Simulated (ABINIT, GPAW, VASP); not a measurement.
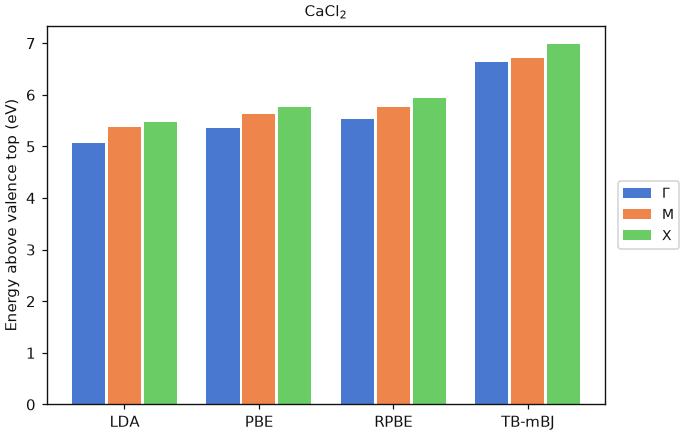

Lowest conduction level at each named k point, counted from the valence-band top at Γ, by several methods on one cell of rutile-type CaCl₂, space group P4_2/mnm, 6 atoms in the cell; a = 6.405 Å, c = 4.184 Å (tetragonal axes). All runs are without spin-orbit coupling and carry no moments.

| method | program | Γ (eV) | M (eV) | X (eV) |
| --- | --- | --- | --- | --- |
| LDA | VASP | 5.06 | 5.38 | 5.48 |
| PBE | VASP | 5.36 | 5.63 | 5.76 |
| RPBE | VASP | 5.53 | 5.77 | 5.93 |
| TB-mBJ | GPAW | 6.64 | 6.71 | 6.99 |

> What does r2SCAN give? It was run as: r2SCAN, JTH PAW PBE v2.0, 4×4×7 k mesh, 816 eV cutoff, Fermi-Dirac smearing of 0.05 eV (ABINIT 10.8.3 (patched build)).

A meta-GGA of this kind opens the gap over the LDA and GGA values shown, the highest of which is 5.53 eV (RPBE) at Γ. r2SCAN gives 5.93 eV at Γ, 6.23 eV at M and 6.36 eV at X, which is +0.57 eV from PBE at Γ.

> How do the methods rank at Γ?

From low to high: LDA 5.06, PBE 5.36, RPBE 5.53, r2SCAN 5.93, TB-mBJ 6.64 eV.

Settings. LDA: VASP PAW LDA potentials, release 64 (Ca_sv, Cl), 4×4×7 k mesh, 520 eV cutoff, Fermi-Dirac smearing of 0.05 eV (VASP). PBE: VASP PAW PBE potentials, release 64 (Ca_sv, Cl), 4×4×7 k mesh, 520 eV cutoff, Gaussian smearing of 0.014 eV (VASP). RPBE: VASP PAW PBE potentials, release 64 (Ca_sv, Cl), 4×4×7 k mesh, 520 eV cutoff, Fermi-Dirac smearing of 0.05 eV (VASP 6.6.1). TB-mBJ: GPAW PAW data sets for LDA (gpaw-data 1.2.1), 4×4×6 k mesh, 600 eV cutoff, Fermi-Dirac smearing of 0.05 eV (GPAW 26.7.0).

These are five of the 9 methods that were run on this cell. The runs come from different programs and meshes, which adds differences of its own. The cell comes from a database of computed structures, and whether it is the stable form of this composition wasn't checked. LDA, GGA and most meta-GGA functionals understate gaps. RPBE, r2SCAN and TB-mBJ: the PAW data sets were made with another functional. TB-mBJ: this is a model potential built to give gaps, with no total energy.

Wall times with 6 atoms in the input: TB-mBJ single point in GPAW, 4.6 min on one thread. Time covers all that its run computed. The hosts were shared with other jobs.
